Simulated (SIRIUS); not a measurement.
# HfN (Fm-3m) in SIRIUS: equation of state, part 4 of 4

SIRIUS 7.12.0. Earlier steps stand in the parts before.

### Step 5. Equation of state, PBEsol, 11.71 Å³/atom (volume scaled by 1.02)

sirius.json reads:

```json
{
  "control": {
    "processing_unit": "cpu",
    "std_evp_solver_name": "lapack",
    "gen_evp_solver_name": "lapack",
    "verbosity": 2,
    "print_forces": false,
    "ortho_rf": true,
    "use_second_variation": true,
    "rmt_max": 3.0,
    "num_bands_to_print": 24,
    "save_wf": true
  },
  "parameters": {
    "electronic_structure_method": "full_potential_lapwlo",
    "xc_functionals": ["XC_GGA_X_PBE_SOL", "XC_GGA_C_PBE_SOL"],
    "core_relativity": "dirac",
    "valence_relativity": "iora",
    "num_fv_states": 25,
    "smearing": "fermi_dirac",
    "smearing_width": 0.0018374661,
    "pw_cutoff": 24,
    "gk_cutoff": 4.55,
    "lmax_apw": 13,
    "lmax_rho": 8,
    "lmax_pot": 8,
    "num_mag_dims": 0,
    "auto_rmt": 0,
    "ngridk": [10, 10, 10],
    "shiftk": [0, 0, 0],
    "num_dft_iter": 80,
    "energy_tol": 1e-07,
    "density_tol": 1e-05,
    "use_symmetry": true
  },
  "settings": {"tol_ne": 1e-10},
  "iterative_solver": {"type": "exact"},
  "mixer": {"type": "anderson", "beta": 0.5, "max_history": 8},
  "unit_cell": {
    "lattice_vectors": [[0.0, 4.2914562192, 4.2914562192], [4.2914562192, 0.0, 4.2914562192], [4.2914562192, 4.2914562192, 0.0]],
    "atom_types": ["Hf", "N"],
    "atom_files": {"Hf": "Hf.json", "N": "N.json"},
    "atoms": {"Hf": [[0.0, 0.0, 0.0]], "N": [[0.5, 0.5, 0.5]]}
  }
}
```

Hf.json reads:

```json
{
  "name": "hafnium",
  "symbol": "Hf",
  "number": 72,
  "mass": 178.49,
  "rmin": 1e-06,
  "rmt": 2.56,
  "nrmt": 800,
  "rinf": 17.22,
  "core": "1s2s2p3s3p3d4s4p4d",
  "valence": [
    {"basis": [{"enu": 0.27, "dme": 0, "n": 0, "auto": 0}, {"enu": 0.27, "dme": 1, "n": 0, "auto": 0}]},
    {"l": 0, "n": 1, "basis": [{"enu": 0.37, "dme": 0, "n": 0, "auto": 0}]},
    {"l": 1, "n": 2, "basis": [{"enu": 0.37, "dme": 0, "n": 0, "auto": 0}]},
    {"l": 2, "n": 3, "basis": [{"enu": 0.37, "dme": 0, "n": 0, "auto": 0}]},
    {"l": 3, "n": 4, "basis": [{"enu": 0.37, "dme": 0, "n": 0, "auto": 0}]},
    {"l": 4, "n": 5, "basis": [{"enu": 0.37, "dme": 0, "n": 0, "auto": 0}]}
  ],
  "lo": [
    {"l": 0, "basis": [{"enu": 0.37, "dme": 0, "n": 0, "auto": 0}, {"enu": 0.37, "dme": 1, "n": 0, "auto": 0}]},
    {
      "l": 0,
      "basis": [{"enu": -1.9807, "dme": 0, "n": 5, "auto": 1}, {"enu": -1.9807, "dme": 1, "n": 5, "auto": 1}]
    },
    {
      "l": 0,
      "basis": [{"enu": -1.9807, "dme": 1, "n": 5, "auto": 1}, {"enu": 0.37, "dme": 0, "n": 0, "auto": 0}]
    },
    {"l": 0, "basis": [{"enu": 0.37, "dme": 0, "n": 0, "auto": 0}, {"enu": 2.8114, "dme": 0, "n": 0, "auto": 0}]},
    {"l": 1, "basis": [{"enu": 0.37, "dme": 0, "n": 0, "auto": 0}, {"enu": 0.37, "dme": 1, "n": 0, "auto": 0}]},
    {
      "l": 1,
      "basis": [{"enu": -0.833, "dme": 0, "n": 5, "auto": 1}, {"enu": -0.833, "dme": 1, "n": 5, "auto": 1}]
    },
    {"l": 1, "basis": [{"enu": -0.833, "dme": 1, "n": 5, "auto": 1}, {"enu": 0.37, "dme": 0, "n": 0, "auto": 0}]},
    {"l": 1, "basis": [{"enu": 0.37, "dme": 0, "n": 0, "auto": 0}, {"enu": 3.1776, "dme": 0, "n": 0, "auto": 0}]},
    {"l": 2, "basis": [{"enu": 0.37, "dme": 0, "n": 0, "auto": 0}, {"enu": 0.37, "dme": 1, "n": 0, "auto": 0}]},
    {"l": 2, "basis": [{"enu": 0.37, "dme": 1, "n": 0, "auto": 0}, {"enu": 0.37, "dme": 2, "n": 0, "auto": 0}]},
    {"l": 2, "basis": [{"enu": 0.37, "dme": 0, "n": 0, "auto": 0}, {"enu": 2.7504, "dme": 0, "n": 0, "auto": 0}]},
    {"l": 3, "basis": [{"enu": 0.37, "dme": 0, "n": 0, "auto": 0}, {"enu": 0.37, "dme": 1, "n": 0, "auto": 0}]},
    {
      "l": 3,
      "basis": [{"enu": -0.1573, "dme": 0, "n": 4, "auto": 1}, {"enu": -0.1573, "dme": 1, "n": 4, "auto": 1}]
    },
    {
      "l": 3,
      "basis": [{"enu": -0.1573, "dme": 1, "n": 4, "auto": 1}, {"enu": 0.37, "dme": 0, "n": 0, "auto": 0}]
    },
    {"l": 3, "basis": [{"enu": 0.37, "dme": 0, "n": 0, "auto": 0}, {"enu": 3.91, "dme": 0, "n": 0, "auto": 0}]},
    {"l": 4, "basis": [{"enu": 0.37, "dme": 0, "n": 0, "auto": 0}, {"enu": 0.37, "dme": 1, "n": 0, "auto": 0}]},
    {"l": 4, "basis": [{"enu": 0.37, "dme": 0, "n": 0, "auto": 0}, {"enu": 3.2997, "dme": 0, "n": 0, "auto": 0}]}
  ],
  "free_atom": [... radial grid and density of the free atom, the start of the SCF ...]
}
```

N.json reads:

```json
{
  "name": "nitrogen",
  "symbol": "N",
  "number": 7,
  "mass": 14.0067,
  "rmin": 1e-06,
  "rmt": 1.54,
  "nrmt": 800,
  "rinf": 13.03,
  "core": "1s",
  "valence": [
    {"basis": [{"enu": 0.27, "dme": 0, "n": 0, "auto": 0}, {"enu": 0.27, "dme": 1, "n": 0, "auto": 0}]},
    {"l": 0, "n": 1, "basis": [{"enu": 0.2147, "dme": 0, "n": 0, "auto": 0}]},
    {"l": 1, "n": 2, "basis": [{"enu": 0.37, "dme": 0, "n": 0, "auto": 0}]},
    {"l": 2, "n": 3, "basis": [{"enu": 0.37, "dme": 0, "n": 0, "auto": 0}]},
    {"l": 3, "n": 4, "basis": [{"enu": 0.37, "dme": 0, "n": 0, "auto": 0}]}
  ],
  "lo": [
    {
      "l": 0,
      "basis": [{"enu": 0.2147, "dme": 0, "n": 0, "auto": 0}, {"enu": 0.2147, "dme": 1, "n": 0, "auto": 0}]
    },
    {
      "l": 0,
      "basis": [{"enu": 0.2147, "dme": 1, "n": 0, "auto": 0}, {"enu": 0.2147, "dme": 2, "n": 0, "auto": 0}]
    },
    {
      "l": 0,
      "basis": [{"enu": 0.2147, "dme": 0, "n": 0, "auto": 0}, {"enu": 5.2746, "dme": 0, "n": 0, "auto": 0}]
    },
    {"l": 1, "basis": [{"enu": 0.37, "dme": 0, "n": 0, "auto": 0}, {"enu": 0.37, "dme": 1, "n": 0, "auto": 0}]},
    {"l": 1, "basis": [{"enu": 0.37, "dme": 1, "n": 0, "auto": 0}, {"enu": 0.37, "dme": 2, "n": 0, "auto": 0}]},
    {"l": 1, "basis": [{"enu": 0.37, "dme": 0, "n": 0, "auto": 0}, {"enu": 6.1889, "dme": 0, "n": 0, "auto": 0}]},
    {"l": 2, "basis": [{"enu": 0.37, "dme": 0, "n": 0, "auto": 0}, {"enu": 0.37, "dme": 1, "n": 0, "auto": 0}]},
    {"l": 2, "basis": [{"enu": 0.37, "dme": 1, "n": 0, "auto": 0}, {"enu": 0.37, "dme": 2, "n": 0, "auto": 0}]},
    {"l": 2, "basis": [{"enu": 0.37, "dme": 0, "n": 0, "auto": 0}, {"enu": 6.9478, "dme": 0, "n": 0, "auto": 0}]},
    {"l": 3, "basis": [{"enu": 0.37, "dme": 0, "n": 0, "auto": 0}, {"enu": 0.37, "dme": 1, "n": 0, "auto": 0}]}
  ],
  "free_atom": [... radial grid and density of the free atom, the start of the SCF ...]
}
```

sirius_start.json reads:

```json
{
  "control": {
    "processing_unit": "cpu",
    "std_evp_solver_name": "lapack",
    "gen_evp_solver_name": "lapack",
    "verbosity": 1,
    "print_forces": false,
    "ortho_rf": true,
    "use_second_variation": true,
    "rmt_max": 3.0,
    "num_bands_to_print": 24,
    "save_wf": false
  },
  "parameters": {
    "electronic_structure_method": "full_potential_lapwlo",
    "xc_functionals": ["XC_LDA_X", "XC_LDA_C_PW"],
    "core_relativity": "dirac",
    "valence_relativity": "iora",
    "num_fv_states": 25,
    "smearing": "fermi_dirac",
    "smearing_width": 0.0055123983,
    "pw_cutoff": 24,
    "gk_cutoff": 3.64,
    "lmax_apw": 13,
    "lmax_rho": 8,
    "lmax_pot": 8,
    "num_mag_dims": 0,
    "auto_rmt": 0,
    "ngridk": [4, 4, 4],
    "shiftk": [0, 0, 0],
    "num_dft_iter": 30,
    "energy_tol": 0.01,
    "density_tol": 0.05,
    "use_symmetry": true
  },
  "settings": {"tol_ne": 1e-10},
  "iterative_solver": {"type": "exact"},
  "mixer": {"type": "anderson", "beta": 0.5, "max_history": 8},
  "unit_cell": {
    "lattice_vectors": [[0.0, 4.2914562192, 4.2914562192], [4.2914562192, 0.0, 4.2914562192], [4.2914562192, 4.2914562192, 0.0]],
    "atom_types": ["Hf", "N"],
    "atom_files": {"Hf": "Hf.json", "N": "N.json"},
    "atoms": {"Hf": [[0.0, 0.0, 0.0]], "N": [[0.5, 0.5, 0.5]]}
  }
}
```

Launch:

```console
OMP_NUM_THREADS=1 sirius.scf --input=sirius_start.json --output=start.json
OMP_NUM_THREADS=1 sirius.scf --input=sirius.json --output=output.json --task=1
```

Run time: 3.3 min. Hardware: 1 thread of AMD EPYC, shared host; peak memory 0.66 GiB.

The run converged. Its results:

* Free energy: -412197.5942 eV
* Band gap on the k mesh: none (metal or under the smearing width)
* All electrons inside the program's atomic spheres: Hf 70.10; N 5.76 (radii Hf 2.56, N 1.54 bohr)

### Step 6. Equation of state, PBEsol, 11.94 Å³/atom (volume scaled by 1.04)

Changes to sirius.json since step 5:

```diff
@@ -39,3 +39,3 @@
   "unit_cell": {
-    "lattice_vectors": [[0.0, 4.2914562192, 4.2914562192], [4.2914562192, 0.0, 4.2914562192], [4.2914562192, 4.2914562192, 0.0]],
+    "lattice_vectors": [[0.0, 4.3193235988, 4.3193235988], [4.3193235988, 0.0, 4.3193235988], [4.3193235988, 4.3193235988, 0.0]],
     "atom_types": ["Hf", "N"],
```

Hf.json reads:

```json
{
  "name": "hafnium",
  "symbol": "Hf",
  "number": 72,
  "mass": 178.49,
  "rmin": 1e-06,
  "rmt": 2.56,
  "nrmt": 800,
  "rinf": 17.22,
  "core": "1s2s2p3s3p3d4s4p4d",
  "valence": [
    {"basis": [{"enu": 0.26, "dme": 0, "n": 0, "auto": 0}, {"enu": 0.26, "dme": 1, "n": 0, "auto": 0}]},
    {"l": 0, "n": 1, "basis": [{"enu": 0.36, "dme": 0, "n": 0, "auto": 0}]},
    {"l": 1, "n": 2, "basis": [{"enu": 0.36, "dme": 0, "n": 0, "auto": 0}]},
    {"l": 2, "n": 3, "basis": [{"enu": 0.36, "dme": 0, "n": 0, "auto": 0}]},
    {"l": 3, "n": 4, "basis": [{"enu": 0.36, "dme": 0, "n": 0, "auto": 0}]},
    {"l": 4, "n": 5, "basis": [{"enu": 0.36, "dme": 0, "n": 0, "auto": 0}]}
  ],
  "lo": [
    {"l": 0, "basis": [{"enu": 0.36, "dme": 0, "n": 0, "auto": 0}, {"enu": 0.36, "dme": 1, "n": 0, "auto": 0}]},
    {
      "l": 0,
      "basis": [{"enu": -1.9907, "dme": 0, "n": 5, "auto": 1}, {"enu": -1.9907, "dme": 1, "n": 5, "auto": 1}]
    },
    {
      "l": 0,
      "basis": [{"enu": -1.9907, "dme": 1, "n": 5, "auto": 1}, {"enu": 0.36, "dme": 0, "n": 0, "auto": 0}]
    },
    {"l": 0, "basis": [{"enu": 0.36, "dme": 0, "n": 0, "auto": 0}, {"enu": 2.8014, "dme": 0, "n": 0, "auto": 0}]},
    {"l": 1, "basis": [{"enu": 0.36, "dme": 0, "n": 0, "auto": 0}, {"enu": 0.36, "dme": 1, "n": 0, "auto": 0}]},
    {
      "l": 1,
      "basis": [{"enu": -0.843, "dme": 0, "n": 5, "auto": 1}, {"enu": -0.843, "dme": 1, "n": 5, "auto": 1}]
    },
    {"l": 1, "basis": [{"enu": -0.843, "dme": 1, "n": 5, "auto": 1}, {"enu": 0.36, "dme": 0, "n": 0, "auto": 0}]},
    {"l": 1, "basis": [{"enu": 0.36, "dme": 0, "n": 0, "auto": 0}, {"enu": 3.1676, "dme": 0, "n": 0, "auto": 0}]},
    {"l": 2, "basis": [{"enu": 0.36, "dme": 0, "n": 0, "auto": 0}, {"enu": 0.36, "dme": 1, "n": 0, "auto": 0}]},
    {"l": 2, "basis": [{"enu": 0.36, "dme": 1, "n": 0, "auto": 0}, {"enu": 0.36, "dme": 2, "n": 0, "auto": 0}]},
    {"l": 2, "basis": [{"enu": 0.36, "dme": 0, "n": 0, "auto": 0}, {"enu": 2.7404, "dme": 0, "n": 0, "auto": 0}]},
    {"l": 3, "basis": [{"enu": 0.36, "dme": 0, "n": 0, "auto": 0}, {"enu": 0.36, "dme": 1, "n": 0, "auto": 0}]},
    {
      "l": 3,
      "basis": [{"enu": -0.1673, "dme": 0, "n": 4, "auto": 1}, {"enu": -0.1673, "dme": 1, "n": 4, "auto": 1}]
    },
    {
      "l": 3,
      "basis": [{"enu": -0.1673, "dme": 1, "n": 4, "auto": 1}, {"enu": 0.36, "dme": 0, "n": 0, "auto": 0}]
    },
    {"l": 3, "basis": [{"enu": 0.36, "dme": 0, "n": 0, "auto": 0}, {"enu": 3.9, "dme": 0, "n": 0, "auto": 0}]},
    {"l": 4, "basis": [{"enu": 0.36, "dme": 0, "n": 0, "auto": 0}, {"enu": 0.36, "dme": 1, "n": 0, "auto": 0}]},
    {"l": 4, "basis": [{"enu": 0.36, "dme": 0, "n": 0, "auto": 0}, {"enu": 3.2897, "dme": 0, "n": 0, "auto": 0}]}
  ],
  "free_atom": [... radial grid and density of the free atom, the start of the SCF ...]
}
```

N.json reads:

```json
{
  "name": "nitrogen",
  "symbol": "N",
  "number": 7,
  "mass": 14.0067,
  "rmin": 1e-06,
  "rmt": 1.54,
  "nrmt": 800,
  "rinf": 13.03,
  "core": "1s",
  "valence": [
    {"basis": [{"enu": 0.26, "dme": 0, "n": 0, "auto": 0}, {"enu": 0.26, "dme": 1, "n": 0, "auto": 0}]},
    {"l": 0, "n": 1, "basis": [{"enu": 0.2048, "dme": 0, "n": 0, "auto": 0}]},
    {"l": 1, "n": 2, "basis": [{"enu": 0.36, "dme": 0, "n": 0, "auto": 0}]},
    {"l": 2, "n": 3, "basis": [{"enu": 0.36, "dme": 0, "n": 0, "auto": 0}]},
    {"l": 3, "n": 4, "basis": [{"enu": 0.36, "dme": 0, "n": 0, "auto": 0}]}
  ],
  "lo": [
    {
      "l": 0,
      "basis": [{"enu": 0.2048, "dme": 0, "n": 0, "auto": 0}, {"enu": 0.2048, "dme": 1, "n": 0, "auto": 0}]
    },
    {
      "l": 0,
      "basis": [{"enu": 0.2048, "dme": 1, "n": 0, "auto": 0}, {"enu": 0.2048, "dme": 2, "n": 0, "auto": 0}]
    },
    {
      "l": 0,
      "basis": [{"enu": 0.2048, "dme": 0, "n": 0, "auto": 0}, {"enu": 5.2646, "dme": 0, "n": 0, "auto": 0}]
    },
    {"l": 1, "basis": [{"enu": 0.36, "dme": 0, "n": 0, "auto": 0}, {"enu": 0.36, "dme": 1, "n": 0, "auto": 0}]},
    {"l": 1, "basis": [{"enu": 0.36, "dme": 1, "n": 0, "auto": 0}, {"enu": 0.36, "dme": 2, "n": 0, "auto": 0}]},
    {"l": 1, "basis": [{"enu": 0.36, "dme": 0, "n": 0, "auto": 0}, {"enu": 6.1789, "dme": 0, "n": 0, "auto": 0}]},
    {"l": 2, "basis": [{"enu": 0.36, "dme": 0, "n": 0, "auto": 0}, {"enu": 0.36, "dme": 1, "n": 0, "auto": 0}]},
    {"l": 2, "basis": [{"enu": 0.36, "dme": 1, "n": 0, "auto": 0}, {"enu": 0.36, "dme": 2, "n": 0, "auto": 0}]},
    {"l": 2, "basis": [{"enu": 0.36, "dme": 0, "n": 0, "auto": 0}, {"enu": 6.9378, "dme": 0, "n": 0, "auto": 0}]},
    {"l": 3, "basis": [{"enu": 0.36, "dme": 0, "n": 0, "auto": 0}, {"enu": 0.36, "dme": 1, "n": 0, "auto": 0}]}
  ],
  "free_atom": [... radial grid and density of the free atom, the start of the SCF ...]
}
```

Changes to sirius_start.json since step 5:

```diff
@@ -39,3 +39,3 @@
   "unit_cell": {
-    "lattice_vectors": [[0.0, 4.2914562192, 4.2914562192], [4.2914562192, 0.0, 4.2914562192], [4.2914562192, 4.2914562192, 0.0]],
+    "lattice_vectors": [[0.0, 4.3193235988, 4.3193235988], [4.3193235988, 0.0, 4.3193235988], [4.3193235988, 4.3193235988, 0.0]],
     "atom_types": ["Hf", "N"],
```

Potentials or basis: all-electron FP-LAPW, apw+lo standard.

Launch:

```console
OMP_NUM_THREADS=1 sirius.scf --input=sirius_start.json --output=start.json
OMP_NUM_THREADS=1 sirius.scf --input=sirius.json --output=output.json --task=1
```

Run time: 3.3 min. Hardware: 1 thread of AMD EPYC, shared host; peak memory 0.67 GiB.

The run converged. Its results:

```
Free energy                                       : -412197.5670 eV
Band gap on the k mesh                            : none (metal or under the smearing width)
All electrons inside the program's atomic spheres : Hf 70.05; N 5.75 (radii Hf 2.56, N 1.54 bohr)
```

### Step 7. Equation of state, PBEsol, 12.17 Å³/atom (volume scaled by 1.06)

Changes to sirius.json since step 6:

```diff
@@ -39,3 +39,3 @@
   "unit_cell": {
-    "lattice_vectors": [[0.0, 4.3193235988, 4.3193235988], [4.3193235988, 0.0, 4.3193235988], [4.3193235988, 4.3193235988, 0.0]],
+    "lattice_vectors": [[0.0, 4.3468359559, 4.3468359559], [4.3468359559, 0.0, 4.3468359559], [4.3468359559, 4.3468359559, 0.0]],
     "atom_types": ["Hf", "N"],
```

Hf.json is that of step 6.

N.json is that of step 6.

Changes to sirius_start.json since step 6:

```diff
@@ -39,3 +39,3 @@
   "unit_cell": {
-    "lattice_vectors": [[0.0, 4.3193235988, 4.3193235988], [4.3193235988, 0.0, 4.3193235988], [4.3193235988, 4.3193235988, 0.0]],
+    "lattice_vectors": [[0.0, 4.3468359559, 4.3468359559], [4.3468359559, 0.0, 4.3468359559], [4.3468359559, 4.3468359559, 0.0]],
     "atom_types": ["Hf", "N"],
```

Launch:

```console
OMP_NUM_THREADS=1 sirius.scf --input=sirius_start.json --output=start.json
OMP_NUM_THREADS=1 sirius.scf --input=sirius.json --output=output.json --task=1
```

Wall time 3.3 min (1 thread of AMD EPYC, shared host); peak memory 0.67 GiB.

Results (log left out):

- Free energy: -412197.5269 eV
- Band gap on the k mesh: none (metal or under the smearing width)
- All electrons inside the program's atomic spheres: Hf 70.00; N 5.73 (radii Hf 2.56, N 1.54 bohr)

### Step 8. Equation of state, PBEsol

Potentials or basis: all-electron FP-LAPW, apw+lo standard.

No new run: the results of the series are fitted here.

What came out:

```
Equilibrium volume                      : 11.41 Å³/atom
Bulk modulus                            : 284 GPa
Pressure derivative of the bulk modulus : 4.4
```

Energy against volume, from the lowest point:
```tsv
volume (Å³/atom)	energy (meV/atom)
10.793	31.75
11.023	11.65
11.252	1.45
11.482	0.00
11.712	6.55
11.941	20.16
12.171	40.18
```

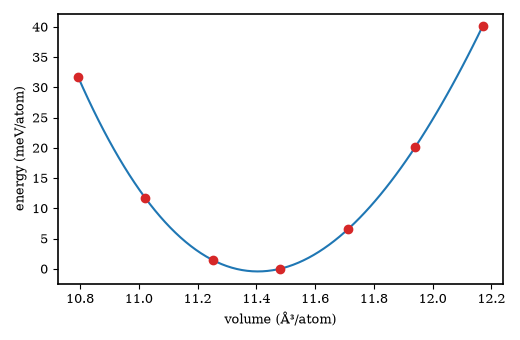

The points and the Birch-Murnaghan fit.

Spin-orbit coupling is left out, which matters for the levels of Hf. Zero-point motion and thermal expansion aren't in these numbers.
